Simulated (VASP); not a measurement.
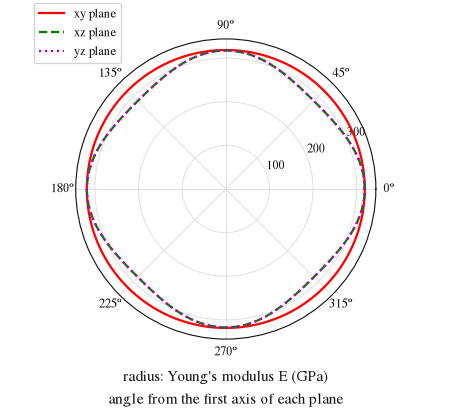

The figure shows the Young's modulus as a function of direction in the xy, xz and yz planes.

Calculation (VASP 6.6.1): plane-wave DFT, no spin polarisation; elastic constants in Voigt order on the axes of the given cell. Level: PBE.

For which of these solids was it computed?
A. SnTe, Fm-3m (No. 225), 32.9 Å³/atom
B. MgO, Fm-3m (No. 225), 9.6 Å³/atom
C. AlN, P6_3mc (No. 186), 10.6 Å³/atom

Answer. C, AlN: E along x, y, z: 318, 318, 317 GPa. The others give: MgO, E along x, y, z: 231, 231, 231 GPa; SnTe, E along x, y, z: 115, 115, 115 GPa.

For SnTe, limits of the calculation: imaginary modes.

Time and hardware: 3 timed runs behind this (PBE elastic-constant) took 3.1 to 12 min of wall time each, on 1 to 2 MPI ranks of AMD EPYC 9R14 (Zen 4) or Intel Xeon 6975P-C (Granite Rapids). Shared hosts.
